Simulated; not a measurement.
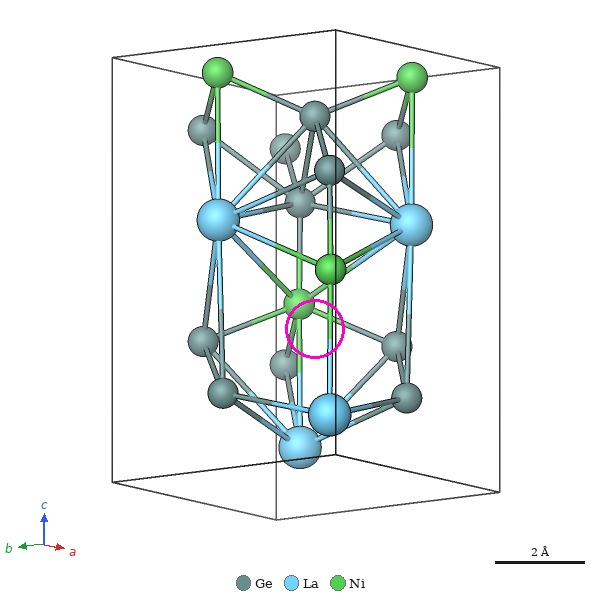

An orthographic ball-and-stick view of the structure, from a general direction. One supercell is framed, with atoms on its boundary repeated. The host is LaNiGe$_{3}$, in a cell of 20 sites, and the cell is neutral. A ring marks the defect's site.

> What imperfection does the supercell contain?

A germanium vacancy. Around the empty site lie two Ni and two Ge at about 2.5 to 2.6 Å.

The atoms were relaxed in the host's cell with DFT PBE, scalar-relativistic, plane waves, PAW.

Time and hardware: the PBE relaxation behind this (19 atoms in its input) took 62 s on 8 threads of Arm Neoverse V2, with a peak memory of 2 GiB. The machine was shared, and the program was a development build.
